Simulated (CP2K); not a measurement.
# Geometry relaxation, with input and output: GaP (part 1 of 4)

GaP (F-43m, 2 atoms in the cell), computed with DFT, PBE, Gaussian and plane waves, basis SZV-MOLOPT-SR-GTH, GTH potentials (CP2K 2026.2).

The structure derives from an entry of the Crystallography Open Database. The geometry comes from this level: r2SCAN.

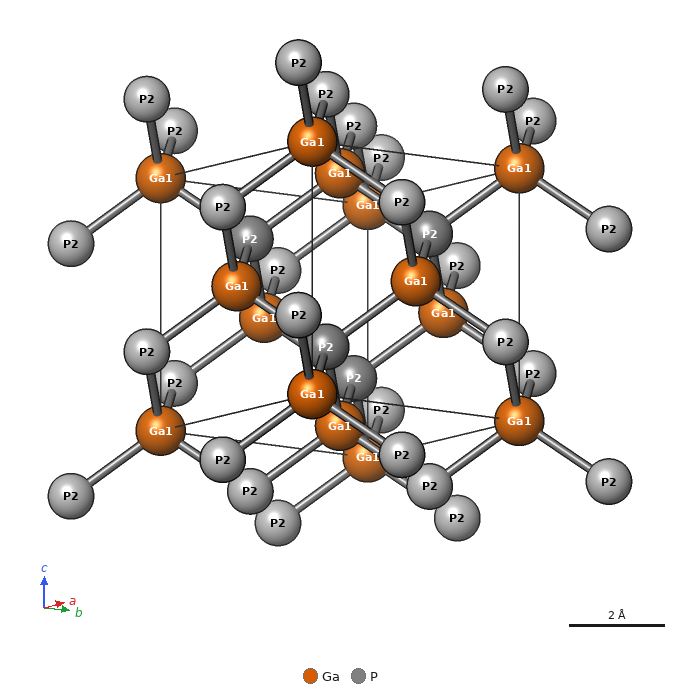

*The structure as given in the input (ball-and-stick view of the cell 4 times as large as that of the calculation, set on its symmetry axes, seen at an oblique angle; neighbours outside the cell are drawn fainter; atoms are numbered from 1 in the order of the input).*

Near neighbours in the crystal (not all of them lie inside the picture): Ga has 4 P at 2.36 Å; P has 4 Ga at 2.36 Å.

### Input
```
&GLOBAL
 PROJECT run
 RUN_TYPE CELL_OPT
 PRINT_LEVEL LOW
&END GLOBAL
&MOTION
 &CELL_OPT
  OPTIMIZER BFGS
  KEEP_SPACE_GROUP T
  KEEP_SYMMETRY F
  EXTERNAL_PRESSURE [bar] 0.0
  PRESSURE_TOLERANCE [bar] 300
  MAX_FORCE 3e-4
  MAX_ITER 30
 &END CELL_OPT
 &PRINT
  &CELL
  &END CELL
  &FORCES
  &END FORCES
  &STRESS
  &END STRESS
 &END PRINT
&END MOTION
&FORCE_EVAL
 METHOD QS
 STRESS_TENSOR ANALYTICAL
 &DFT
  BASIS_SET_FILE_NAME BASIS_MOLOPT
  POTENTIAL_FILE_NAME GTH_POTENTIALS
  &QS
   EXTRAPOLATION USE_GUESS
  &END QS
  &MGRID
   CUTOFF 400
   REL_CUTOFF 50
  &END MGRID
  &XC
   &XC_FUNCTIONAL PBE
   &END XC_FUNCTIONAL
  &END XC
  &KPOINTS
   SCHEME MONKHORST-PACK 5 5 5
   SYMMETRY F
   FULL_GRID F
  &END KPOINTS
  &SCF
   ADDED_MOS 8
   EPS_SCF 1e-6
   MAX_SCF 80
   &DIAGONALIZATION
   &END DIAGONALIZATION
   &MIXING
    METHOD BROYDEN_MIXING
    ALPHA 0.3
   &END MIXING
   &SMEAR
    METHOD FERMI_DIRAC
    ELECTRONIC_TEMPERATURE [K] 232
   &END SMEAR
   &PRINT
    &ITERATION_INFO
    &END ITERATION_INFO
   &END PRINT
  &END SCF
 &END DFT
 &SUBSYS
  &CELL
   A 3.85431208 0.00000000 0.00000000
   B 1.92715604 3.33793217 0.00000000
   C 1.92715604 1.11264406 3.14703263
  &END CELL
  &COORD
   SCALED
   Ga -0.00000000 0.00000000 0.00000000
   P 0.25000000 0.25000000 0.25000000
  &END COORD
  &KIND Ga
   BASIS_SET SZV-MOLOPT-SR-GTH
   POTENTIAL GTH-PBE
  &END KIND
  &KIND P
   BASIS_SET SZV-MOLOPT-SR-GTH
   POTENTIAL GTH-PBE
  &END KIND
 &END SUBSYS
 &PRINT
  &STRESS_TENSOR
  &END STRESS_TENSOR
  &FORCES
  &END FORCES
 &END PRINT
&END FORCE_EVAL
```

Run as:
```bash
cp2k.psmp -i run.inp
```

### Log
```
CP2K| version string:                                       CP2K version 2026.2
 CP2K|            td4 dftd4_v4_2 s_dftd3 mctc-lib tblite sirius libvori libbqb l
 CP2K|            libvdwxc hdf5 trexio greenx
 CP2K| Input file name                                                   run.inp

 GLOBAL| Force Environment number                                              1
 GLOBAL| Cholesky decomposition library                                ScaLAPACK
 GLOBAL| Direct generalized diagonalization requested                          F
 GLOBAL| Matrix multiplication library                                 ScaLAPACK

 GENERATE|  Preliminary Number of Bonds generated:                             0
 GENERATE|  Achieved consistency in connectivity generation.

 *******************************************************************************
 *******************************************************************************
 **                                                                           **
 **     #####                         ##              ##                      **
 **    ##   ##            ##          ##              ##                      **
 **   ##     ##                       ##            ######                    **
 **   ##     ##  ##   ##  ##   #####  ##  ##   ####   ##    #####    #####    **
 **   ##     ##  ##   ##  ##  ##      ## ##   ##      ##   ##   ##  ##   ##   **
 **   ##  ## ##  ##   ##  ##  ##      ####     ###    ##   ######   ######    **
 **    ##  ###   ##   ##  ##  ##      ## ##      ##   ##   ##       ##        **
 **     #######   #####   ##   #####  ##  ##  ####    ##    #####   ##        **
 **           ##                                                    ##        **
 **                                                                           **
 **                                                ... make the atoms dance   **
 **                                                                           **
 **                      J. Chem. Phys. 152, 194103 (2020)                    **
 **                                                                           **
 *******************************************************************************

 *** available. The full set of unoccupied MOs will be used. Use           ***
 *** 'ADDED_MOS -1' to always use all available MOs and to get rid of this ***
 *** warning.                                                              ***

 TOTAL NUMBERS AND MAXIMUM NUMBERS

  Total number of            - Atomic kinds:                                   2
                             - Atoms:                                          2
                             - Shell sets:                                     2
                             - Shells:                                         5
                             - Primitive Cartesian functions:                 10
                             - Cartesian basis functions:                     14
                             - Spherical basis functions:                     13

  Maximum angular momentum of- Orbital basis functions:                        2
                             - Local part of the GTH pseudopotential:          0
                             - Non-local part of the GTH pseudopotential:      4

 SCF PARAMETERS         Density guess:                                    ATOMIC
                        --------------------------------------------------------
                        max_scf:                                              80
                        max_scf_history:                                       0
                        max_diis:                                              4
                        --------------------------------------------------------
                        eps_scf:                                        1.00E-06
                        eps_scf_history:                                0.00E+00
                        eps_diis:                                       1.00E-01
                        eps_eigval:                                     1.00E-05
                        --------------------------------------------------------
                        level_shift [a.u.]:                             0.000000
                        added MOs                                         4    0
                        --------------------------------------------------------
                        Mixing method:                            BROYDEN_MIXING
                                                charge density mixing in g-space
                        --------------------------------------------------------
                        Smear method:                                FERMI_DIRAC
                        Electronic temperature [K]:                        232.0
                        Electronic temperature [a.u.]:                  7.35E-04
                        Accuracy threshold:                             1.00E-10
                        --------------------------------------------------------
                        No outer SCF

 CELL_OPT| Pressure tolerance [bar]:                                       300.0
 CELL_OPT| Keep volume of cell:                                               NO
 CELL_OPT| Keep angles between the cell vectors:                              NO
 CELL_OPT| Keep cell symmetry:                                                NO
 CELL_OPT| Constraint:                                                      NONE

 BFGS| Use rational function optimization for step estimation:                NO
 BFGS| Use model Hessian for initial guess:                                   NO
 BFGS| Restart Hessian:                                                       NO
 BFGS| Trust radius:                                                       0.472

 -------------------------------------------------------------------------------
 ----                   SPACE GROUP SYMMETRY INFORMATION                    ----
 -------------------------------------------------------------------------------
 SPGR| SPACE GROUP NUMBER:                                                   216
 SPGR| INTERNATIONAL SYMBOL:                                               F-43m
 SPGR| POINT GROUP SYMBOL:                                                  -43m
 SPGR| SCHOENFLIES SYMBOL:                                                  Td^2
 SPGR| NUMBER OF SYMMETRY OPERATIONS:                                         24
 SPGR| NUMBER OF UNIQUE ROTATIONS:                                            24
 SPGR| NUMBER OF REDUCED SYMMETRY OPERATIONS:                                 24
 SPGR| NUMBER OF PARTICLES AND SYMMETRIZED PARTICLES:                  2       2
 SPGR| NUMBER OF ATOMS AND SYMMETRIZED ATOMS:                          2       2
 SPGR| NUMBER OF SHELLS AND SYMMETRIZED SHELLS:                        0       0

 *******************************************************************************
 ***                     STARTING   CELL   OPTIMIZATION                      ***
 ***                                   BFGS                                  ***
 *******************************************************************************

 CELL| Volume [angstrom^3]:                                            40.487935
 CELL| Vector a [angstrom]:       3.854     0.000     0.000   |a| =     3.854312
 CELL| Vector b [angstrom]:       1.927     3.338     0.000   |b| =     3.854312
 CELL| Vector c [angstrom]:       1.927     1.113     3.147   |c| =     3.854312
 CELL| Angle (b,c), alpha [degree]:                                    60.000000
 CELL| Angle (a,c), beta  [degree]:                                    60.000000
 CELL| Angle (a,b), gamma [degree]:                                    60.000000
 CELL| Numerically orthorhombic:                                              NO
 CELL| Periodicity                                                           XYZ

 Extrapolation method: initial_guess

 Number of electrons:                                                         18
 Number of occupied orbitals:                                                  9
 Number of molecular orbitals:                                                13

 Number of orbital functions:                                                 13
 Number of independent orbital functions:                                     13

 SCF WAVEFUNCTION OPTIMIZATION

  ------------------------------------------------------------------------------
     1 NoMix/Diag. 0.30E+00    0.8     1.18802386       -81.1606191438 -8.12E+01
     2 Broy./Diag. 0.30E+00    1.0     0.04617311       -81.2834951104 -1.23E-01
     3 Broy./Diag. 0.30E+00    1.1     0.05083309       -81.2325769671  5.09E-02
     4 Broy./Diag. 0.30E+00    1.3     0.00457339       -81.1845269041  4.81E-02
     5 Broy./Diag. 0.30E+00    1.1     0.00057345       -81.1739696126  1.06E-02
     6 Broy./Diag. 0.30E+00    1.3     0.00013080       -81.1722588435  1.71E-03
     7 Broy./Diag. 0.30E+00    1.4     0.00000520       -81.1721178494  1.41E-04
     8 Broy./Diag. 0.30E+00    1.1     0.00000038       -81.1721650289 -4.72E-05

  *** SCF run converged in     8 steps ***

  Electronic density on regular grids:        -17.9999999205        0.0000000795
  Core density on regular grids:               17.9999999982       -0.0000000018
  Total charge density on r-space grids:        0.0000000777
  Total charge density g-space grids:           0.0000000777

  Overlap energy of the core charge distribution:               0.00000000045604
  Self energy of the core charge distribution:               -113.69477796600728
  Core Hamiltonian energy:                                     33.05265804592393
  Hartree energy:                                              11.41803013974335
  Exchange-correlation energy:                                -11.94807524899954
  Electronic entropic energy:                                  -0.00000000000000
  Fermi energy:                                                 0.24824589164978

  Total energy:                                               -81.17216502888350
  Total energy (extrapolated to T->0):                        -81.17216502888350

 ENERGY| Total FORCE_EVAL ( QS ) energy [hartree]            -81.172165160823994

 FORCES| Atomic forces [hartree/bohr]
 FORCES|   Atom     x               y               z               |f|
 FORCES|      1  3.06131666E-04  1.76797682E-04  1.25008262E-04   3.74968110E-04
 FORCES|      2  2.10755527E-04  1.21627109E-04  8.60099161E-05   2.58086713E-04
 FORCES| Sum     5.16887193E-04  2.98424792E-04  2.11018179E-04
 FORCES| Total atomic force                                       6.33054815E-04

 STRESS| Analytical stress tensor [bar]
 STRESS|                        x                   y                   z
 STRESS|      x        7.67996090539E+04   3.12248275506E+03   2.20792870418E+03
 STRESS|      y        3.12248275506E+03   7.31988346199E+04   1.27780764991E+03
 STRESS|      z        2.20792870418E+03   1.27780764991E+03   7.22952646403E+04
 STRESS| 1/3 Trace                                             7.40979027714E+04
 STRESS| Determinant                                           4.05248596634E+14

 STRESS| Eigenvectors and eigenvalues of the analytical stress tensor [bar]
 STRESS|                        1                   2                   3
 STRESS| Eigenvalues   7.13917260083E+04   7.13959180452E+04   7.95060642606E+04
 STRESS|      x          -0.001245105588     -0.577676991899      0.816264505380
 STRESS|      y          -0.575911308606      0.667720671598      0.471672841427
 STRESS|      z           0.817511231930      0.469508676971      0.333522095096

 SPGR STRESS| Symmetrized stress tensor [GPa]
 SPGR STRESS|                        x                   y                   z
 SPGR STRESS|      x        7.40979029281E+00  -1.73853721181E-17  -8.23777317532E-17
 SPGR STRESS|      y        1.06204020098E-17   7.40979026887E+00   7.84844126105E-09
 SPGR STRESS|      z       -8.27297692774E-17   7.84844126105E-09   7.40979026857E+00
 SPGR STRESS| 1/3 Trace                                             7.40979027675E+00
 SPGR STRESS| Determinant                                           4.06834475462E+02

 SPGR STRESS| Eigenvectors and eigenvalues of the symmetrized stress tensor [GPa]
 SPGR STRESS|                        1                   2                   3
 SPGR STRESS| Eigenvalues   7.40979026087E+00   7.40979027657E+00   7.40979029281E+00
 SPGR STRESS|      x           0.000000002085      0.000000003062      1.000000000000
 SPGR STRESS|      y          -0.700325698300      0.713823448971     -0.000000000726
 SPGR STRESS|      z           0.713823448971      0.700325698300     -0.000000003633
```

The PBE relaxation behind this (2 atoms in its input) needed 81 s (wall time) on 2 threads of Intel Xeon at 2.5 GHz (Skylake/Cascade Lake). The host was shared with other jobs.
